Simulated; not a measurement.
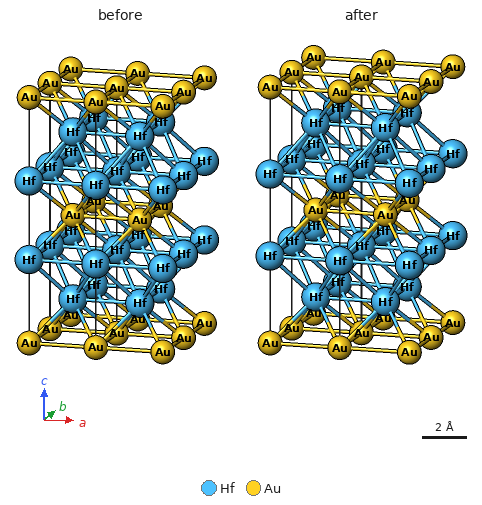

Left: a symmetric starting cell of Hf$_{2}$Au. Right: the same structure after one change, at the same scale. Style: ball-and-stick. Shown: the conventional cell (2 times the calculation's cell), repeated 2 × 2 × 1 with one cell outlined, slightly off an axis. Lengths and directions refer to the drawn axes.

All numbers below come from DFT PBEsol, scalar-relativistic, plane waves, PAW. Settings: plane-wave cutoff 420 eV; k-point mesh 18 × 18 × 18; occupations gaussian; smearing width 0.1 eV; no spin polarisation.

**What distinguishes the right structure from the left one?**

All lengths are scaled by +4.2 % (volume +13.2 %), the atoms keeping their fractional coordinates. No relaxation follows. The starting cell wasn't computed here and needn't be at equilibrium, so pressure and forces aren't due to the change alone.

**What does the change do?**

Some distances before and after: Hf–Hf 3.231 → 3.367 Å, Au–Au 3.231 → 3.367 Å, Hf–Hf 3.096 → 3.226 Å, Au–Hf 2.944 → 3.068 Å. The space group stays I4/mmm (No. 139). The pressure is −15.3 GPa (not all of it need come from the change, since the unchanged cell can be under pressure at this level too). The largest forces, 0.32 eV/Å, act on 2 Hf atoms of the calculation's cell.

Time and hardware: the PBEsol single point behind this (3 atoms in its input) took 32 s of wall time on one thread (processor not recorded). The program was a development build.
